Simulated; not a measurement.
# Single-point calculation of Ti18NO35 (part 2 of 2)

Continued. System: Ti18NO35 (defect cell, 54 atoms in the cell). Method: DFT PBE, scalar-relativistic, plane waves, PAW, spin-polarised; cutoff 420 eV, 3×3×1 k-mesh, Gaussian smearing of 0.05 eV, collinear spins. The structure derives from an entry of the Crystallography Open Database.

**Log, continued**
```
  k-point 0 ↑: bands = ["-52.8946", "-52.8852", "-52.8688", "-52.8613", "-52.8570", "-52.8563", "-52.8537", "-52.8519", "-52.8488", "-52.8478", "-52.8455", "-52.8429", "-52.8414", "-52.8369", "-52.8225", "-52.8194", "-52.6403", "-52.6249", "-29.3570", "-29.3545", "-29.3460", "-29.3417", "-29.3397", "-29.3336", "-29.3324", "-29.3305", "-29.3258", "-29.3246", "-29.3210", "-29.3204", "-29.3144", "-29.3138", "-29.3094", "-29.3067", "-29.2960", "-29.2822", "-29.2753", "-29.2686", "-29.2629", "-29.2552",
      "-29.2516", "-29.2437", "-29.2363", "-29.2300", "-29.2188", "-29.2126", "-29.2033", "-29.2005", "-29.1945", "-29.1914", "-29.1839", "-29.1806", "-29.1674", "-29.1625", "-29.1597", "-29.1583", "-29.1556", "-29.1546", "-29.1473", "-29.1467", "-29.1436", "-29.1383", "-29.1373", "-29.1361", "-29.1284", "-29.1244", "-29.0750", "-29.0623", "-28.9950", "-28.9814", "-28.9399", "-28.8786", "-13.7309", "-13.5309", "-13.5002", "-13.4574", "-13.4456", "-13.4150", "-13.4043", "-13.3967",
      "-13.3723", "-13.2685", "-13.2611", "-13.2553", "-13.2263", "-13.1886", "-13.1734", "-13.1200", "-13.0979", "-13.0469", "-13.0400", "-13.0281", "-13.0252", "-13.0178", "-13.0158", "-13.0081", "-13.0027", "-12.9974", "-12.9914", "-12.9846", "-12.9810", "-12.9805", "-12.9793", "-12.9740", "-12.9641", "-12.9607", "-12.9317", "-8.8273", "-0.5344", "-0.5141", "-0.5090", "-0.5001", "-0.4993", "-0.4957", "-0.4775", "-0.4719", "-0.4682", "-0.4642", "-0.4562", "-0.4473",
      "-0.3989", "-0.3838", "-0.3693", "-0.3411", "-0.3179", "-0.2752", "-0.2688", "-0.2633", "-0.2578", "-0.2527", "-0.2508", "-0.2465", "-0.2376", "-0.2333", "-0.2295", "-0.2280", "-0.2040", "-0.1709", "-0.1670", "-0.1447", "-0.1368", "-0.1284", "-0.0889", "-0.0628", "-0.0432", "0.0305", "0.0412", "0.0481", "0.1551", "0.1804", "0.1873", "0.1935", "0.2273", "0.3356", "0.3528", "0.3623", "0.3647", "0.3717", "0.3785", "0.3858",
      "0.3919", "0.4098", "0.4799", "0.6560", "0.7089", "0.7602", "0.8046", "0.8165", "0.8352", "0.8606", "0.8658", "0.8740", "0.8917", "0.9233", "0.9442", "0.9781", "1.0891", "1.1078", "1.1536", "1.1967", "1.2505", "1.2586", "1.3051", "1.3477", "1.4381", "1.4686", "1.4836", "1.5218", "1.5555", "1.5715", "1.5791", "1.5974", "1.6157", "1.6231", "1.6475", "1.6537", "1.6627", "1.8046", "1.8741", "1.8874",
      "1.8957", "1.9061", "1.9784", "2.0542", "2.0565", "2.0646", "2.0718", "2.0864", "2.1296", "2.1483", "2.1863", "2.2270", "2.2528", "2.2687", "2.3247", "2.8618", "5.9722", "6.0801", "6.0890", "6.1975", "6.4341", "6.4413", "6.5454", "6.5497", "6.5556", "6.5663", "6.5705", "6.5800", "6.6881", "6.7600", "6.7682", "6.7819", "6.7905", "6.8311", "6.8507", "6.8581"]
  k-point 1 ↑: bands = ["-52.8946", "-52.8852", "-52.8689", "-52.8610", "-52.8575", "-52.8562", "-52.8538", "-52.8516", "-52.8491", "-52.8475", "-52.8458", "-52.8425", "-52.8415", "-52.8369", "-52.8225", "-52.8194", "-52.6403", "-52.6249", "-29.3567", "-29.3547", "-29.3447", "-29.3416", "-29.3398", "-29.3335", "-29.3317", "-29.3306", "-29.3247", "-29.3231", "-29.3205", "-29.3192", "-29.3149", "-29.3119", "-29.3099", "-29.3075", "-29.2953", "-29.2860", "-29.2782", "-29.2705", "-29.2650", "-29.2601",
      "-29.2555", "-29.2428", "-29.2382", "-29.2260", "-29.2158", "-29.2154", "-29.2063", "-29.1964", "-29.1907", "-29.1859", "-29.1811", "-29.1760", "-29.1655", "-29.1639", "-29.1601", "-29.1582", "-29.1566", "-29.1553", "-29.1493", "-29.1463", "-29.1441", "-29.1399", "-29.1384", "-29.1365", "-29.1292", "-29.1254", "-29.0750", "-29.0625", "-28.9948", "-28.9816", "-28.9397", "-28.8787", "-13.6801", "-13.5559", "-13.5064", "-13.4814", "-13.4732", "-13.4667", "-13.4278", "-13.3557",
      "-13.3407", "-13.3160", "-13.2685", "-13.2071", "-13.1729", "-13.1627", "-13.1502", "-13.1336", "-13.1084", "-13.0488", "-13.0412", "-13.0319", "-13.0265", "-13.0225", "-13.0162", "-13.0125", "-13.0088", "-13.0071", "-12.9999", "-12.9985", "-12.9940", "-12.9776", "-12.9671", "-12.9636", "-12.9621", "-12.9511", "-12.9366", "-8.8273", "-0.5344", "-0.5313", "-0.5213", "-0.5150", "-0.4966", "-0.4851", "-0.4784", "-0.4650", "-0.4536", "-0.4428", "-0.4274", "-0.4087",
      "-0.3949", "-0.3666", "-0.3614", "-0.3411", "-0.3217", "-0.3169", "-0.3079", "-0.2945", "-0.2870", "-0.2561", "-0.2490", "-0.2431", "-0.2311", "-0.2179", "-0.2032", "-0.1935", "-0.1747", "-0.1620", "-0.1599", "-0.1465", "-0.1349", "-0.1054", "-0.0929", "-0.0331", "0.0005", "0.0227", "0.0332", "0.0923", "0.1467", "0.1682", "0.1795", "0.2054", "0.2273", "0.2411", "0.2829", "0.3282", "0.3458", "0.3666", "0.4029", "0.4207",
      "0.4362", "0.4646", "0.4813", "0.5307", "0.5634", "0.6186", "0.6554", "0.7497", "0.7674", "0.7915", "0.9116", "0.9252", "0.9810", "1.0043", "1.0479", "1.0849", "1.1453", "1.1834", "1.2022", "1.2447", "1.2702", "1.3026", "1.3210", "1.3581", "1.4049", "1.4278", "1.4512", "1.4694", "1.5121", "1.5374", "1.5472", "1.5812", "1.5975", "1.6411", "1.6934", "1.7441", "1.7667", "1.8065", "1.8287", "1.8694",
      "1.9361", "1.9543", "1.9831", "2.0283", "2.0542", "2.0825", "2.0922", "2.0975", "2.1019", "2.1250", "2.1479", "2.1701", "2.2108", "2.2368", "2.3695", "2.8478", "6.0868", "6.1907", "6.2051", "6.2669", "6.3277", "6.4081", "6.4324", "6.4702", "6.4932", "6.5081", "6.5507", "6.5604", "6.5860", "6.6225", "6.7097", "6.7458", "6.7485", "6.7676", "6.8288", "6.8677"]
  k-point 2 ↑: bands = ["-52.8946", "-52.8852", "-52.8689", "-52.8612", "-52.8570", "-52.8564", "-52.8539", "-52.8515", "-52.8489", "-52.8477", "-52.8455", "-52.8431", "-52.8414", "-52.8367", "-52.8225", "-52.8194", "-52.6403", "-52.6249", "-29.3566", "-29.3544", "-29.3447", "-29.3417", "-29.3399", "-29.3328", "-29.3316", "-29.3309", "-29.3252", "-29.3224", "-29.3215", "-29.3201", "-29.3157", "-29.3123", "-29.3084", "-29.3076", "-29.2938", "-29.2828", "-29.2788", "-29.2720", "-29.2654", "-29.2633",
      "-29.2546", "-29.2456", "-29.2334", "-29.2280", "-29.2203", "-29.2146", "-29.2022", "-29.1941", "-29.1901", "-29.1864", "-29.1798", "-29.1776", "-29.1677", "-29.1648", "-29.1600", "-29.1576", "-29.1566", "-29.1552", "-29.1489", "-29.1458", "-29.1432", "-29.1398", "-29.1381", "-29.1372", "-29.1286", "-29.1263", "-29.0756", "-29.0622", "-28.9947", "-28.9818", "-28.9398", "-28.8786", "-13.6779", "-13.5466", "-13.5159", "-13.4832", "-13.4714", "-13.4659", "-13.4389", "-13.3690",
      "-13.3308", "-13.3103", "-13.2705", "-13.1862", "-13.1705", "-13.1583", "-13.1483", "-13.1363", "-13.1206", "-13.0593", "-13.0469", "-13.0358", "-13.0232", "-13.0183", "-13.0163", "-13.0138", "-13.0104", "-13.0064", "-13.0008", "-12.9936", "-12.9843", "-12.9779", "-12.9720", "-12.9688", "-12.9579", "-12.9510", "-12.9363", "-8.8273", "-0.5479", "-0.5332", "-0.5174", "-0.5071", "-0.4951", "-0.4830", "-0.4764", "-0.4636", "-0.4513", "-0.4489", "-0.4355", "-0.4088",
      "-0.3864", "-0.3702", "-0.3517", "-0.3397", "-0.3246", "-0.3176", "-0.3103", "-0.2964", "-0.2797", "-0.2595", "-0.2526", "-0.2386", "-0.2249", "-0.2191", "-0.2078", "-0.1972", "-0.1731", "-0.1662", "-0.1480", "-0.1422", "-0.1305", "-0.1156", "-0.0933", "-0.0228", "-0.0015", "0.0176", "0.0331", "0.0652", "0.1313", "0.1715", "0.1893", "0.2123", "0.2397", "0.2545", "0.2764", "0.3282", "0.3342", "0.3531", "0.3963", "0.4234",
      "0.4513", "0.4680", "0.4814", "0.5345", "0.5762", "0.6153", "0.6709", "0.7366", "0.7689", "0.7848", "0.9007", "0.9178", "0.9626", "0.9971", "1.0589", "1.0988", "1.1220", "1.1803", "1.2111", "1.2486", "1.2682", "1.3118", "1.3519", "1.3844", "1.3928", "1.4447", "1.4528", "1.4722", "1.4899", "1.5215", "1.5515", "1.5761", "1.6099", "1.6274", "1.7109", "1.7307", "1.7814", "1.8090", "1.8185", "1.8578",
      "1.8909", "1.9509", "1.9982", "2.0394", "2.0571", "2.0745", "2.0896", "2.0973", "2.1070", "2.1153", "2.1463", "2.1623", "2.2182", "2.2987", "2.3334", "2.8511", "6.0882", "6.1773", "6.2151", "6.2702", "6.3235", "6.4149", "6.4345", "6.4843", "6.4907", "6.5053", "6.5517", "6.5651", "6.5780", "6.6273", "6.6959", "6.7432", "6.7554", "6.7685", "6.8349", "6.8472"]
  k-point 4 ↓: bands = ["-52.8922", "-52.8846", "-52.8688", "-52.8609", "-52.8572", "-52.8561", "-52.8533", "-52.8518", "-52.8491", "-52.8477", "-52.8458", "-52.8424", "-52.8417", "-52.8370", "-52.8231", "-52.8198", "-52.6468", "-52.6385", "-29.3552", "-29.3539", "-29.3446", "-29.3404", "-29.3386", "-29.3324", "-29.3314", "-29.3300", "-29.3252", "-29.3232", "-29.3210", "-29.3191", "-29.3142", "-29.3138", "-29.3091", "-29.3071", "-29.2946", "-29.2843", "-29.2755", "-29.2713", "-29.2648", "-29.2605",
      "-29.2557", "-29.2446", "-29.2362", "-29.2289", "-29.2234", "-29.2132", "-29.2018", "-29.1939", "-29.1895", "-29.1872", "-29.1810", "-29.1771", "-29.1682", "-29.1639", "-29.1589", "-29.1576", "-29.1556", "-29.1545", "-29.1488", "-29.1463", "-29.1446", "-29.1394", "-29.1380", "-29.1368", "-29.1301", "-29.1259", "-29.0635", "-29.0597", "-29.0127", "-29.0007", "-28.9473", "-28.8936", "-13.6722", "-13.5409", "-13.4954", "-13.4798", "-13.4642", "-13.4585", "-13.4274", "-13.3578",
      "-13.3348", "-13.2934", "-13.2580", "-13.1830", "-13.1600", "-13.1546", "-13.1425", "-13.1271", "-13.1043", "-13.0418", "-13.0289", "-13.0248", "-13.0186", "-13.0177", "-13.0142", "-13.0092", "-13.0071", "-13.0020", "-12.9977", "-12.9914", "-12.9867", "-12.9751", "-12.9662", "-12.9642", "-12.9505", "-12.9463", "-12.9300", "-7.6541", "-0.5356", "-0.5303", "-0.5155", "-0.5055", "-0.4916", "-0.4866", "-0.4689", "-0.4628", "-0.4567", "-0.4438", "-0.4174", "-0.4006",
      "-0.3802", "-0.3648", "-0.3538", "-0.3311", "-0.3181", "-0.3115", "-0.3067", "-0.2875", "-0.2709", "-0.2633", "-0.2447", "-0.2308", "-0.2256", "-0.2106", "-0.1992", "-0.1837", "-0.1728", "-0.1628", "-0.1511", "-0.1460", "-0.1267", "-0.0978", "-0.0859", "-0.0164", "0.0114", "0.0290", "0.0511", "0.0675", "0.1458", "0.1646", "0.1953", "0.2179", "0.2322", "0.2697", "0.3100", "0.3312", "0.3475", "0.3660", "0.4121", "0.4407",
      "0.4471", "0.4744", "0.5018", "0.5380", "0.6131", "0.6354", "0.6700", "0.7463", "0.7871", "0.8402", "0.9251", "0.9674", "1.0020", "1.0329", "1.0719", "1.1126", "1.1478", "1.1753", "1.2426", "1.2571", "1.3127", "1.3252", "1.3336", "1.3920", "1.4178", "1.4359", "1.4648", "1.4712", "1.5069", "1.5437", "1.5677", "1.6044", "1.6492", "1.7013", "1.7372", "1.7600", "1.7800", "1.8325", "1.8599", "1.9018",
      "1.9404", "1.9801", "2.0174", "2.0472", "2.0823", "2.0880", "2.0983", "2.1035", "2.1161", "2.1410", "2.1648", "2.1829", "2.2319", "2.3054", "3.1798", "3.8072", "6.0898", "6.1914", "6.2133", "6.2690", "6.3215", "6.4157", "6.4369", "6.4832", "6.4904", "6.5063", "6.5506", "6.5713", "6.5880", "6.6372", "6.7080", "6.7475", "6.7545", "6.7791", "6.8365", "6.8699"]
--- Löwdin populations: 54 sites ---
  site symbol       q [e]    m [muB]
     0     Ti     10.7152    -0.0008
     1     Ti     10.6607    -0.0000
     2     Ti     10.6627    -0.0012
     3     Ti     10.6616     0.0000
     4     Ti     10.6606     0.0002
     5     Ti     10.6626    -0.0001
     6     Ti     10.6606    -0.0007
     7     Ti     10.6616     0.0006
     8     Ti     10.6619     0.0007
     9     Ti     10.6630    -0.0009
    10     Ti     10.6650    -0.0005
    11     Ti     10.6619     0.0001
    12     Ti     10.7174    -0.0117
    13     Ti     10.6605     0.0004
    14     Ti     10.6614    -0.0002
    15     Ti     10.6612    -0.0000
    16     Ti     10.6625    -0.0004
    17     Ti     10.6614    -0.0000
    18      N      5.5513     0.8412
    19      O      6.6272    -0.0000
    20      O      6.6266     0.0016
    21      O      6.6276     0.0002
    22      O      6.6249     0.0012
    23      O      6.6263     0.0001
    24      O      6.6161     0.0389
    25      O      6.6278     0.0000
    26      O      6.6261     0.0003
    27      O      6.6298     0.0002
    28      O      6.6248     0.0002
    29      O      6.6250     0.0024
    30      O      6.6246    -0.0001
    31      O      6.6298     0.0029
    32      O      6.6259     0.0007
    33      O      6.6264     0.0011
    34      O      6.6261     0.0001
    35      O      6.6257     0.0000
    36      O      6.6256     0.0016
    37      O      6.6155     0.0492
    38      O      6.6255     0.0020
    39      O      6.6281     0.0002
    40      O      6.6274     0.0003
    41      O      6.6255     0.0009
    42      O      6.6239     0.0020
    43      O      6.6256     0.0023
    44      O      6.6274     0.0061
    45      O      6.6263     0.0002
    46      O      6.6231     0.0115
    47      O      6.6273     0.0000
    48      O      6.6239     0.0305
    49      O      6.6252     0.0001
    50      O      6.6245     0.0013
    51      O      6.6249     0.0003
    52      O      6.6240     0.0149
    53      O      6.6274     0.0000
  spilling = 0.003562 (of n_electrons = 431.000000)
--- Band densities, each state counted as filled ---
  window                                       electrons  max residual (eV)  cut levels
  e_range: [-0.91, -0.3]             1.000000 + 1.000000             3.2e-6           0
  e_range: [0.3, 0.91]               0.000000 + 1.000000             1.6e-6           0
  e_range: [-0.35, -0.28]            0.000000 + 1.000000             6.4e-7           0
  e_range: [0.28, 0.35]              0.000000 + 1.000000             1.6e-6           0
  e_range: [-0.67, -0.6]             1.000000 + 0.000000             3.2e-6           0
```

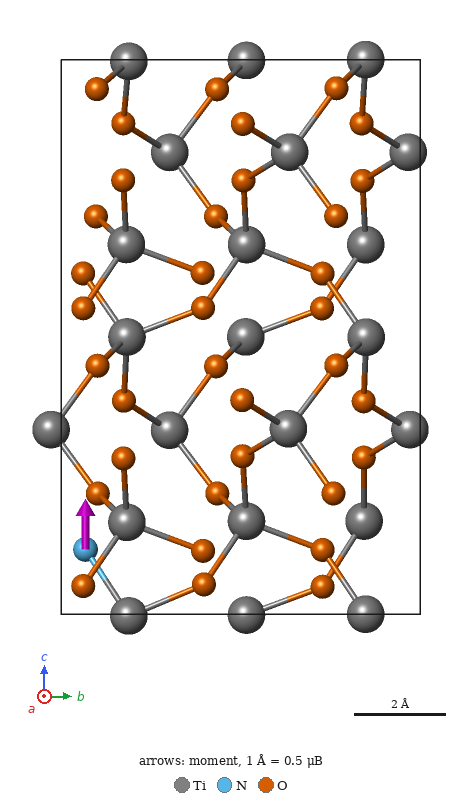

Magnetic moments of the sites as pink arrows (ball-and-stick view of the cell of the calculation, along the a axis); small moments hardly show. The run is collinear, so the axis drawn is arbitrary. Site moments: N19 (0.56 μB). They are counted near the atoms and needn't add up to the moment of the cell. Atoms are counted from 1 in the order of the input.

**Results in brief**

```json
{"quantity": "outcome", "value": "converged"}
{"quantity": "electrons treated", "value": "431"}
{"quantity": "free energy", "value": "−65307.8488 eV"}
{"quantity": "Fermi energy", "value": "3.490 eV"}
{"quantity": "gap on the k-point mesh", "value": "0.61 eV"}
{"quantity": "net moment of the cell", "value": "1.00 μB"}
{"quantity": "integrated absolute moment", "value": "1.13 μB"}
{"quantity": "largest force (length of the vector)", "value": "0.035 eV/Å"}
{"quantity": "hardware", "value": "8 threads of Arm Neoverse V1, 24 GiB of memory available, shared host"}
{"quantity": "wall time", "value": "3.4 min (CPU time 25 min)"}
{"quantity": "peak memory", "value": "8.5 GiB"}
```

**Notes**

Notes on the run: the state was not tested for a lower one.
